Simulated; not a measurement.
System: Si.

```
CELL_PARAMETERS angstrom
6.65466 0.00000 0.00000
0.00000 6.65466 0.00000
0.00000 0.00000 3.84376
ATOMIC_POSITIONS crystal
Si 0.17875 0.17875 0.00000
Si 0.67875 0.67875 0.50000
Si 0.32125 0.32125 0.50000
Si 0.82125 0.82125 0.00000
Si 0.82125 0.17875 0.00000
Si 0.32125 0.67875 0.50000
Si 0.17875 0.82125 0.00000
Si 0.67875 0.32125 0.50000
```

Space group I4/mmm; a cell that goes back to a database of computed crystals (as listed there, or changed since), not necessarily the ambient phase.

Method: DFT r2SCAN, scalar-relativistic, plane waves, PAW.

**Predict the valence pseudo-density and electron localisation function between the atoms.**

Si–Si (2.34 Å): the density is about 0.59 e/Å³ at the midpoint; the ELF peaks at about 0.95 between the atoms: a shared electron pair.

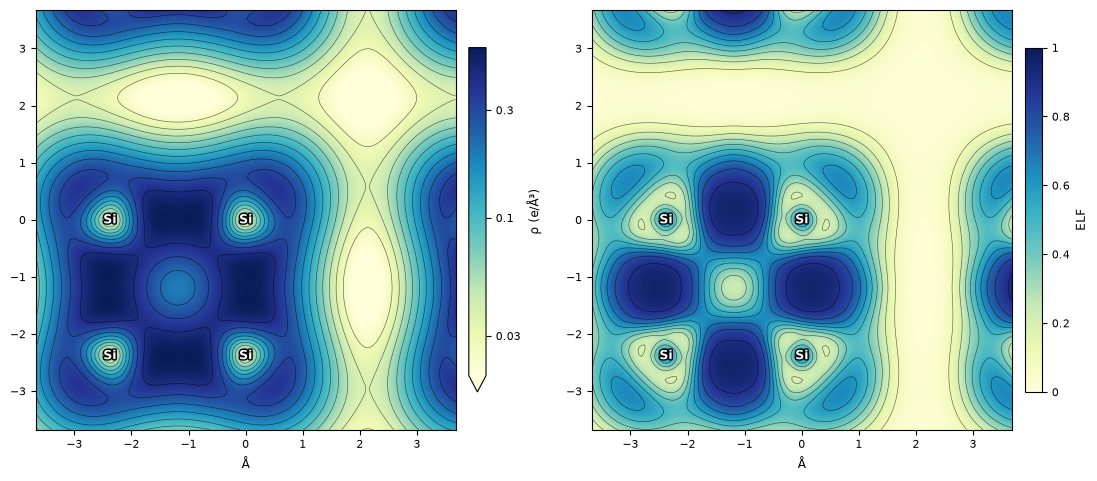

Computed valence pseudo-density and electron localisation function on the (001) plane of the conventional cell, in this order. 

Cost: a run of the r2SCAN cell relaxation behind this (4 atoms in its input) took 1.8 min of wall time on one thread of Intel Xeon at 2.5 GHz (Skylake/Cascade Lake), with a peak memory of 0.74 GiB. The host was shared, and the program was a development build.
